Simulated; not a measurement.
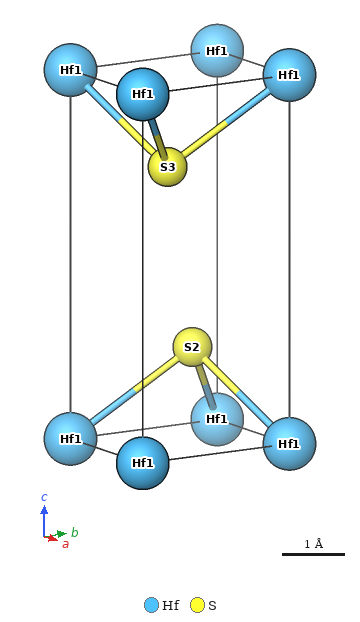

Figure 1. The input geometry of run 1 (ball-and-stick view of the cell of the calculation, seen slightly off an axis; atoms are numbered from 1 in the order of the input). An atom can appear more than once, as a periodic image. Near neighbours in the periodic cell (some may lie outside the picture): Hf has 6 S at 2.54 Å; S has 3 Hf at 2.54 Å.

**HfS2: one change and its effect**

System: HfS2 (P-3m1, 3 atoms in the cell).
Method of run 1: Kohn-Sham DFT of a periodic cell, HSE06 form with a typed share of exact exchange, built-in PAW, no spin polarisation.

The structure derives from a Materials Project entry. Text and figures count atoms from 1; the logs count them from 0 in places.

The input, run 1:
```yaml
crystal:
  lattice:
    - [3.63966418, 0.0, 0.0]
    - [-1.81983209, 3.1520416411, 0.0]
    - [0.0, 0.0, 6.05556247]
  atoms:
    - { symbol: Hf, position: [0.0, 0.0, 0.0] }
    - { symbol: S, position: [0.3333333333, 0.6666666667, 0.23604795] }
    - { symbol: S, position: [0.6666666667, 0.3333333333, 0.76395205] }
hamiltonian:
  xc: { exchange: pbe, correlation: pbe, exx: { coeff: 0.25, omega: 0.4 } }
  pseudopotentials: { kind: paw }
kpoints:
  mp_grid: { grid: [4, 4, 3] }
scf:
  occupations: { method: fermi_dirac, width: 0.05 }
output:
  forces: true
  stress: true
  eigenvalues: true
```

Launched with:
```bash
dft run input.yaml --threads 2 --pin off --max-ram 5632MiB --backend cpu --events-out ev --progress --plain --runs-dir out
```

Hardware: 2 threads of Intel Xeon @ 3.00GHz (Skylake/Cascade Lake), 12 GiB of memory available, shared host.

Output, shortened to warnings, some set-up lines, iterations and results (run 1):
```
Warning: output.stress: scf.convergence.dr2_threshold = 1e-7 eV (the SCF's general default) is looser than the 3e-10 eV advised for a printed stress (1e-10 eV for each atom of the cell: 3). What an SCF threshold leaves in a stress goes as its square root, and in the free energy as the threshold itself, and one threshold admits the most on a small cell: of the crystals measured, under no hybrid …
Warning: output.stress: scf.exx.energy_threshold = 1e-6 eV is looser than the 3e-8 eV advised for a stress under a hybrid functional (1e-8 eV for each atom of the cell: 3). Every SCF of the exchange loop can meet its threshold on dr2 while the loop round them stops early: no threshold on dr2 bounds what that leaves in the stress. Set scf.exx.energy_threshold to 3e-8 eV or tighter. The threshold …
Basis set: ecut = 420 eV, 1317 PW (Γ), exchange–correlation on 50×50×90 points (8 copies of the dense FFT grid, shifted against one another)
Symmetry: 12 space group operations
k-points: 9 of 48
Initial density: superposition of atomic densities (neutral atoms: chi_scale 0, normalization atom), corrected by the library's trained network
[...]
SCF iter   1: F=—  HF=-17530.109170 eV  |F-HF|=—  |Δ(HF+E_count)|=         —  Δρ=1.68e-3  dr2=1.30e-3  ethr=1.77e-3  ⟨swp⟩=7.1  Hψ=846  notcnv=0
SCF iter   2: F=—  HF=-17530.109420 eV  |F-HF|=—  |Δ(HF+E_count)|=   2.50e-4  Δρ=7.55e-4  dr2=2.25e-4  ethr=3.41e-6  ⟨swp⟩=4.0  Hψ=725  notcnv=0
SCF iter   3: F=-17530.109678 eV  HF=-17530.109600 eV  |F-HF|=7.82e-5  |Δ(HF+E_count)|=   1.80e-4  Δρ=3.69e-4  dr2=5.22e-5  ethr=5.93e-7  ⟨swp⟩=3.2  Hψ=520  notcnv=0
SCF 1 stopped early in 3 iterations: F = -17530.109678 eV  dr2 = 5.22e-5
SCF iter   1: F=—  HF=-17531.718586 eV  |F-HF|=—  |Δ(HF+E_count)|=         —  Δρ=5.42e-3  dr2=3.44e-2  ethr=1.37e-6  ⟨swp⟩=7.7  Hψ=1050  notcnv=0
[... 12 lines ...]
SCF iter   5: F=-17531.673856 eV  HF=-17531.673856 eV  |F-HF|=7.68e-10  |Δ(HF+E_count)|=   1.78e-8  Δρ=8.56e-7  dr2=9.57e-10  ethr=1.05e-12 (applied; sched 1.00e-12)  …
SCF 3 converged in 5 iterations: F = -17531.673856 eV  dr2 = 9.57e-10
SCF iter   1: F=—  HF=-17531.673856 eV  |F-HF|=—  |Δ(HF+E_count)|=         —  Δρ=3.04e-6  dr2=8.64e-9  ethr=8.13e-10  ⟨swp⟩=8.3  Hψ=543  notcnv=0
SCF iter   2: F=-17531.673856 eV  HF=-17531.673856 eV  |F-HF|=2.87e-10  |Δ(HF+E_count)|=   1.70e-9  Δρ=6.06e-7  dr2=4.84e-10  ethr=2.10e-11  ⟨swp⟩=3.0  Hψ=466  notcnv=0
SCF 4 converged in 2 iterations: F = -17531.673856 eV  dr2 = 4.84e-10
  Residual-converged pass: ⟨swp⟩=3.0  Hψ=535  notcnv=0  max |occ|·‖R‖ = 8.2e-7 eV (tolerance 8.5e-7 eV)  dr2=4.65e-10  dr2_onsite=6.84e-11  max |Δocc| = 6.0e-18
hybrid outer 3: dexx = +1.033e-9 eV, tail = 1.29e-9 eV, Δε = 1.13e-4 eV (about 2.41e-5 eV left of the loop's levels), ΔF = 9.91e-5 eV/Å (tail 3.41e-4)
hybrid SCF converged: 3 outer / 15 inner (+3 warm-up), last move |dexx| = 1.03e-9 eV, tail = 1.29e-9 eV
Stability not checked: this state was not tested for a lower state beside it, because the functional holds exact exchange (a hybrid, or Hartree-Fock), whose exchange loop this test does not read (fock_operator; see scf.lower_state_search)
Free energy (F): -17531.673856 eV
Frozen-core exchange: fock
Harris-Foulkes:  -17531.673856 eV  (|F-HF|=2.87e-10)
Internal energy: -17531.673856 eV  (E = F + TS)
E sigma→0 (E₀):  -17531.673856 eV
Fermi energy:    8.894201 eV
--- Per-component energies (eV) ---
  E_band       = -307.289006
  E_kinetic    = 630.151843
  E_local      = -8454.684393  (includes V_loc(G=0)·N_el)
  E_nonlocal   = -1201.823280
  E_hartree    = 3898.637570
  E_xc         = -403.153812
  E_vxc        = -358.541532  (∫ρ·V_xc dr)
  E_exx        = -124.340889  (= α·E_x^exact, valence–valence)
  E_paw        = -8081.077953  (= ΣΔE_a)
  E_vpaw       = 1529.014176  (= ΣTr[D̂ρ^β])
  E_aug_tail   = 0.000002  (compensation charges beyond the density's cutoff)
  E_ewald      = -3796.304433
  E_core_change = 0.921487  (= ΣΔE_core)
  E_smearing   = -0.000000  (= −TS)
  E_closure    = 0.000001  (closes the sum)
  Σ components = -17531.673856   (vs F -17531.673856, Δ=0.00e0)
--- Forces (eV/Å), atoms counted from 1 ---
  atom   1  Hf     0.00000000    -0.00000000     0.00000000
  atom   2  S      0.00000000    -0.00000000     0.06598430
  atom   3  S     -0.00000000     0.00000000    -0.06598430
  max |Σ_I F_I| component: 1.39e-17 eV/Å
--- Stress (GPa, compression-positive) ---
        1.597499       0.000000       0.000000
        0.000000       1.597499       0.000000
        0.000000       0.000000       1.330955
  P = ⅓ Tr σ = 1.5087 GPa (15.087 kbar)
```

Run 2 used a changed input.

The two runs side by side:

```tsv
quantity	run 1	run 2
outcome	converged	converged
free energy per atom (eV)	−5843.8913	−5843.8321
gap on the mesh (eV)	1.76	1.57
pressure (GPa)	1.51	1.74
largest force (eV/Å)	0.066	0.103
SCF iterations	18	20
irreducible k-points	9	9
plane waves at Γ	1317	1317
wall time (shared host)	18 s	20 s
```

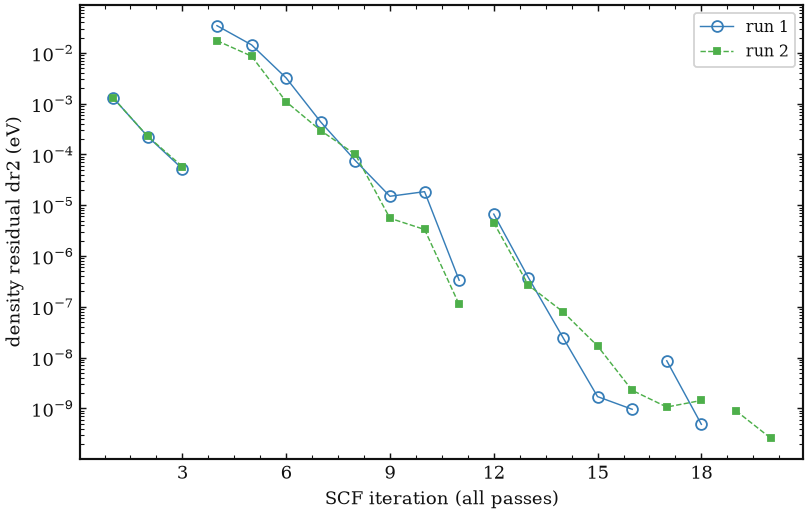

Figure 2. Convergence of the two runs: density residual dr2 against the SCF iteration. A break in a curve parts two SCF passes. Run 1 takes 18 iterations in all, and run 2 takes 20.

What was changed in the input?

The change (lines with − go, lines with + come):
```diff
-  xc: { exchange: pbe, correlation: pbe, exx: { coeff: 0.25, omega: 0.4 } }
+  xc: { exchange: pbe, correlation: pbe, exx: { coeff: 0.25, omega: 0.6 } }
```

The total energies belong to different methods, so their difference says nothing on which is more stable or more accurate. The gap on the mesh goes from 1.76 to 1.57 eV. The pressure goes from 1.51 to 1.74 GPa. The largest force goes from 0.066 to 0.103 eV/Å. The SCF takes 20 iterations against 18.

Output, shortened to warnings, some set-up lines, iterations and results (run 2):
```
Warning: output.stress: scf.convergence.dr2_threshold = 1e-7 eV (the SCF's general default) is looser than the 3e-10 eV advised for a printed stress (1e-10 eV for each atom of the cell: 3). What an SCF threshold leaves in a stress goes as its square root, and in the free energy as the threshold itself, and one threshold admits the most on a small cell: of the crystals measured, under no hybrid …
Warning: output.stress: scf.exx.energy_threshold = 1e-6 eV is looser than the 3e-8 eV advised for a stress under a hybrid functional (1e-8 eV for each atom of the cell: 3). Every SCF of the exchange loop can meet its threshold on dr2 while the loop round them stops early: no threshold on dr2 bounds what that leaves in the stress. Set scf.exx.energy_threshold to 3e-8 eV or tighter. The threshold …
Basis set: ecut = 420 eV, 1317 PW (Γ), exchange–correlation on 50×50×90 points (8 copies of the dense FFT grid, shifted against one another)
Symmetry: 12 space group operations
k-points: 9 of 48
Initial density: superposition of atomic densities (neutral atoms: chi_scale 0, normalization atom), corrected by the library's trained network
[...]
SCF iter   1: F=—  HF=-17530.109006 eV  |F-HF|=—  |Δ(HF+E_count)|=         —  Δρ=1.66e-3  dr2=1.30e-3  ethr=1.77e-3  ⟨swp⟩=7.1  Hψ=847  notcnv=0
SCF iter   2: F=—  HF=-17530.109263 eV  |F-HF|=—  |Δ(HF+E_count)|=   2.58e-4  Δρ=7.55e-4  dr2=2.27e-4  ethr=3.42e-6  ⟨swp⟩=4.0  Hψ=722  notcnv=0
SCF iter   3: F=-17530.109522 eV  HF=-17530.109450 eV  |F-HF|=7.17e-5  |Δ(HF+E_count)|=   1.87e-4  Δρ=3.61e-4  dr2=5.78e-5  ethr=5.96e-7  ⟨swp⟩=3.2  Hψ=499  notcnv=0
SCF 1 stopped early in 3 iterations: F = -17530.109522 eV  dr2 = 5.78e-5
SCF iter   1: F=—  HF=-17531.538806 eV  |F-HF|=—  |Δ(HF+E_count)|=         —  Δρ=4.50e-3  dr2=1.74e-2  ethr=1.52e-6  ⟨swp⟩=7.7  Hψ=1046  notcnv=0
[... 14 lines ...]
SCF iter   7: F=-17531.496183 eV  HF=-17531.496183 eV  |F-HF|=1.22e-9  |Δ(HF+E_count)|=   8.79e-9  Δρ=8.92e-7  dr2=1.43e-9  ethr=1.00e-12  ⟨swp⟩=4.7  Hψ=611  notcnv=0
SCF 3 converged in 7 iterations: F = -17531.496183 eV  dr2 = 1.43e-9
SCF iter   1: F=—  HF=-17531.496183 eV  |F-HF|=—  |Δ(HF+E_count)|=         —  Δρ=2.24e-6  dr2=8.95e-10  ethr=8.51e-10  ⟨swp⟩=8.4  Hψ=521  notcnv=0
SCF iter   2: F=-17531.496183 eV  HF=-17531.496183 eV  |F-HF|=1.78e-10  |Δ(HF+E_count)|=  4.00e-11  Δρ=3.70e-7  dr2=2.60e-10  ethr=2.05e-12  ⟨swp⟩=4.0  Hψ=579  notcnv=0
SCF 4 converged in 2 iterations: F = -17531.496183 eV  dr2 = 2.60e-10
  Residual-converged pass: ⟨swp⟩=2.8  Hψ=380  notcnv=0  max |occ|·‖R‖ = 1.0e-6 eV (tolerance 1.1e-6 eV)  dr2=2.65e-10  dr2_onsite=1.40e-10  max |Δocc| = 5.3e-17
hybrid outer 3: dexx = +7.552e-10 eV, tail = 9.04e-10 eV, Δε = 9.14e-5 eV (about 1.83e-5 eV left of the loop's levels), ΔF = 2.11e-8 eV/Å (tail 2.25e-4)
hybrid SCF converged: 3 outer / 17 inner (+3 warm-up), last move |dexx| = 7.55e-10 eV, tail = 9.04e-10 eV
Stability not checked: this state was not tested for a lower state beside it, because the functional holds exact exchange (a hybrid, or Hartree-Fock), whose exchange loop this test does not read (fock_operator; see scf.lower_state_search)
Free energy (F): -17531.496183 eV
Frozen-core exchange: fock
Harris-Foulkes:  -17531.496183 eV  (|F-HF|=1.78e-10)
Internal energy: -17531.496183 eV  (E = F + TS)
E sigma→0 (E₀):  -17531.496183 eV
Entropy (-TS):   -0.000000 eV (-0.000 meV/atom)
Fermi energy:    8.925675 eV
--- Per-component energies (eV) ---
  E_band       = -293.740446
  E_kinetic    = 630.403856
  E_local      = -8457.103104  (includes V_loc(G=0)·N_el)
  E_nonlocal   = -1201.044918
  E_hartree    = 3900.528550
  E_xc         = -413.366423
  E_vxc        = -366.908580  (∫ρ·V_xc dr)
  E_exx        = -111.773171  (= α·E_x^exact, valence–valence)
  E_paw        = -8083.631243  (= ΣΔE_a)
  E_vpaw       = 1523.401162  (= ΣTr[D̂ρ^β])
  E_aug_tail   = 0.000002  (compensation charges beyond the density's cutoff)
  E_ewald      = -3796.304433
  E_core_change = 0.794702  (= ΣΔE_core)
  E_smearing   = -0.000000  (= −TS)
  E_closure    = 0.000000  (closes the sum)
  Σ components = -17531.496183   (vs F -17531.496183, Δ=3.64e-12)
--- Forces (eV/Å), atoms counted from 1 ---
  atom   1  Hf     0.00000000     0.00000000     0.00000000
  atom   2  S      0.00000000    -0.00000000     0.10294411
  atom   3  S      0.00000000     0.00000000    -0.10294411
  max |Σ_I F_I| component: 2.78e-17 eV/Å
--- Stress (GPa, compression-positive) ---
        1.812981       0.000000       0.000000
        0.000000       1.812981       0.000000
        0.000000       0.000000       1.579804
  P = ⅓ Tr σ = 1.7353 GPa (17.353 kbar)
```

For both runs: Warnings: the exchange loop's threshold is looser than advised for the stress; the SCF threshold is looser than advised for the printed stress. Spin–orbit coupling is left out, which matters for Hf.
